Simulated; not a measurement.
MnSn19S20 (cell with a defect)

The calculation's input:

```
crystal:
  lattice:
    - [-2.0586661408, -5.9156693508, -8.2411843214]
    - [-2.0586661408, 5.9156693508, -8.2411843214]
    - [8.2346645631, 0.0, -8.2411843214]
  atoms:
    - { symbol: Mn, position: [0.8746600839, 0.229732749, 0.5030377442], spin: 1.0 }
    - { symbol: Sn, position: [0.7226545594, 0.9693224243, 0.4185754705] }
    - { symbol: Sn, position: [0.5168649381, 0.7654338551, 0.3257927539] }
    - { symbol: Sn, position: [0.336453766, 0.5851672683, 0.2068270628] }
    - { symbol: Sn, position: [0.1170610768, 0.3642711553, 0.1267541239] }
    - { symbol: Sn, position: [0.9173331786, 0.1677043248, 0.0214944961] }
    - { symbol: Sn, position: [0.7368844498, 0.982423095, 0.8987649748] }
    - { symbol: Sn, position: [0.5224959945, 0.7694628651, 0.8172218753] }
    - { symbol: Sn, position: [0.3155704333, 0.5672595786, 0.7209132513] }
    - { symbol: Sn, position: [0.1157249914, 0.3635376428, 0.6193115278] }
    - { symbol: Sn, position: [0.2714304793, 0.0143455691, 0.5720639414] }
    - { symbol: Sn, position: [0.0688271208, 0.816216769, 0.4729112117] }
    - { symbol: Sn, position: [0.872023729, 0.6147077674, 0.3743029687] }
    - { symbol: Sn, position: [0.6700197819, 0.4143076413, 0.2725041866] }
    - { symbol: Sn, position: [0.4701809639, 0.2128473818, 0.1732774606] }
    - { symbol: Sn, position: [0.2758028651, 0.015720439, 0.0677371812] }
    - { symbol: Sn, position: [0.0739259808, 0.8147856411, 0.9735195252] }
    - { symbol: Sn, position: [0.8718317965, 0.6139958501, 0.874232394] }
    - { symbol: Sn, position: [0.6655587993, 0.4215902992, 0.7729954703] }
    - { symbol: Sn, position: [0.4788575715, 0.2212489573, 0.6666675474] }
    - { symbol: S, position: [0.6766529295, 0.4315772489, 0.5327433377] }
    - { symbol: S, position: [0.5130408929, 0.2005016514, 0.4275332326] }
    - { symbol: S, position: [0.3082021139, 0.9985842392, 0.3311643051] }
    - { symbol: S, position: [0.1082560997, 0.7938263124, 0.2315350298] }
    - { symbol: S, position: [0.916552393, 0.6019945701, 0.1274257564] }
    - { symbol: S, position: [0.7085888375, 0.4002469036, 0.0311210424] }
    - { symbol: S, position: [0.5092065191, 0.193654121, 0.9310240198] }
    - { symbol: S, position: [0.3197921504, 1.0028202192, 0.8253737432] }
    - { symbol: S, position: [0.1086249434, 0.8017399705, 0.7296309074] }
    - { symbol: S, position: [0.9080718298, 0.5955732533, 0.6318578487] }
    - { symbol: S, position: [0.504961176, 0.8091316369, 0.5775150901] }
    - { symbol: S, position: [0.3006948741, 0.6051864657, 0.4805985905] }
    - { symbol: S, position: [0.0684014666, 0.3700826874, 0.4065542776] }
    - { symbol: S, position: [0.902774268, 0.2105527554, 0.2891366517] }
    - { symbol: S, position: [0.7049651969, 0.006504079, 0.1795671653] }
    - { symbol: S, position: [0.498375383, 0.7963038165, 0.0851928897] }
    - { symbol: S, position: [0.3126905703, 0.6126374556, 0.9733729332] }
    - { symbol: S, position: [0.1029991329, 0.4044521365, 0.8819627984] }
    - { symbol: S, position: [0.8954900672, 0.2060298256, 0.7811739174] }
    - { symbol: S, position: [0.7324856884, 0.0375023933, 0.6551931014] }
  host:
    lattice:
      - [2.0586661408, -5.9156693508, 0.0]
      - [2.0586661408, 5.9156693508, 0.0]
      - [0.0, 0.0, 4.1205921607]
    atoms:
      - { symbol: Sn, position: [0.8714396006, 0.1285603994, 0.75] }
      - { symbol: Sn, position: [0.1285603994, 0.8714396006, 0.25] }
      - { symbol: S, position: [0.6516956412, 0.3483043588, 0.75] }
      - { symbol: S, position: [0.3483043588, 0.6516956412, 0.25] }
basis:
  ecutwfc: 420
  xc_grid: 2
kpoints:
  mp_grid: { grid: [2, 2, 2], shift: [0.5, 0.5, 0.5] }
hamiltonian:
  xc: pbe
scf:
  occupations: { method: gaussian, width: 0.02 }
output:
  forces: true
  stress: false
  eigenvalues: true
  populations: true
  charged_corrections: { defect_position: [0.9214396, 0.1785604, 0.525] }
  write_density: true
  write_potential: true
  elf: true
  volumetric_format: npy
magnetization:
  spin_polarized: true
relax:
  adjacent_minimum: "off"
  f_tol: 0.025
  max_steps: 45
```

Command:

```sh
dft run input.yaml --threads 4 --pin off --max-ram 10240MiB --backend cpu --events-out ev --progress --plain --runs-dir out
```

Spin-polarised.

Theory: DFT PBE, scalar-relativistic, plane waves, PAW.

The density is the valence pseudo-density of a PAW calculation; it isn't the true density close to the nuclei.

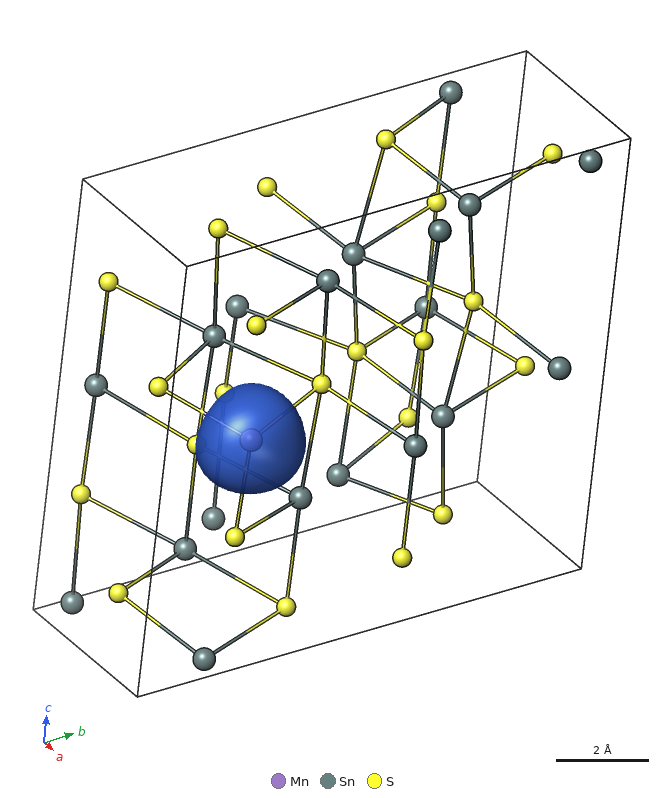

Figure 1. Isosurfaces of the spin density at +0.06 (blue) and −0.06 e/Å³ (red), seen slightly off an axis. Sticks mark near contacts.

Describe the spin distribution.

The spin density sits on Mn: +4.0 μB in one cell of 40 atoms, with smaller moments on other sites: S (up to +0.06 μB): a single local moment. The cell of the calculation (40 atoms) carries 5.0 μB of net spin moment. Only one sign reaches the isovalue.

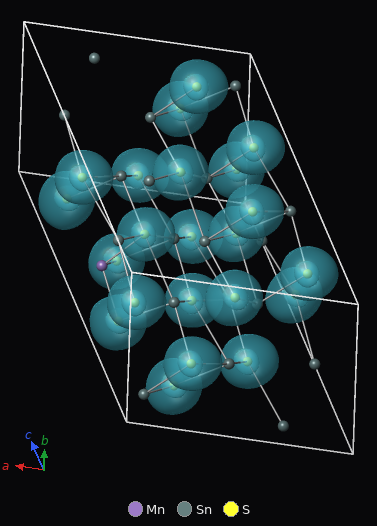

Figure 2. Isosurface of the electron localisation function at 0.7 (cyan), seen at an oblique angle. Core shells and regions of very low density are left out. Sticks mark near contacts.

What do the ELF domains correspond to?

The surface consists of 20 regions wrapped around S (the valence shell of each), counted in one cell of 40 atoms. Any copies at cell faces, edges or corners count once. Along the contacts the grid gives the following. Mn–S (2.39 Å): the ELF peaks at about 0.90 in the valence shell of S, 0.8 Å from its nucleus, and is about 0.50 at the midpoint. Sn–S (2.60 Å): the ELF peaks at about 0.85 in the valence shell of S, 0.8 Å from its nucleus, and is about 0.50 at the midpoint.

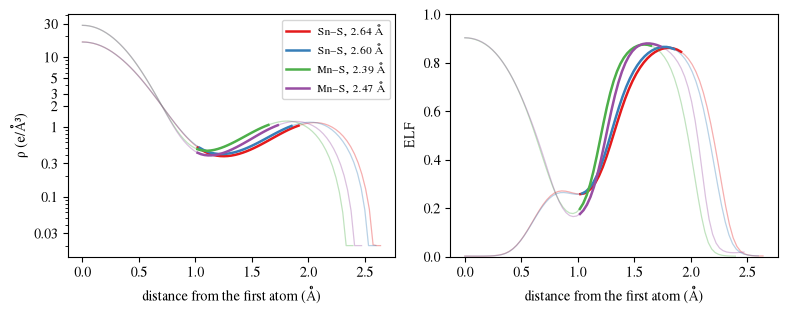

Figure 3. Valence charge density (pseudo) and electron localisation function along straight lines between neighbouring atoms. Thin, pale parts lie inside the atomic spheres.

What can be read from the curves?

Sn–S (2.64 Å): the density is about 0.39 e/Å³ at the midpoint; the ELF peaks at about 0.85 in the valence shell of S, 0.8 Å from its nucleus, and is about 0.50 at the midpoint.
Sn–S (2.60 Å): ρ is about 0.42 e/Å³ halfway; the ELF peaks at about 0.85 in the valence shell of S, 0.8 Å from its nucleus, and is about 0.50 at the midpoint.
Mn–S (2.39 Å): ρ is about 0.48 e/Å³ halfway; the ELF peaks at about 0.90 in the valence shell of S, 0.8 Å from its nucleus, and is about 0.50 at the midpoint.
Mn–S (2.47 Å): ρ at the midpoint is about 0.42 e/Å³; the ELF peaks at about 0.90 in the valence shell of S, 0.9 Å from its nucleus, and is about 0.45 at the midpoint.

Does the calculation make it a metal, or give it a gap?

It is gapped, with a Kohn–Sham gap of 0.82 eV on the k-point mesh (the band edges may lie off the mesh, which would make the gap smaller).

Run time: the PBE relaxation behind this (40 atoms in its input) took 3 min of wall time on 4 threads of Intel Xeon 6975P-C (Granite Rapids), with a peak memory of 5 GiB. The machine was shared with other jobs. The program was a development build.
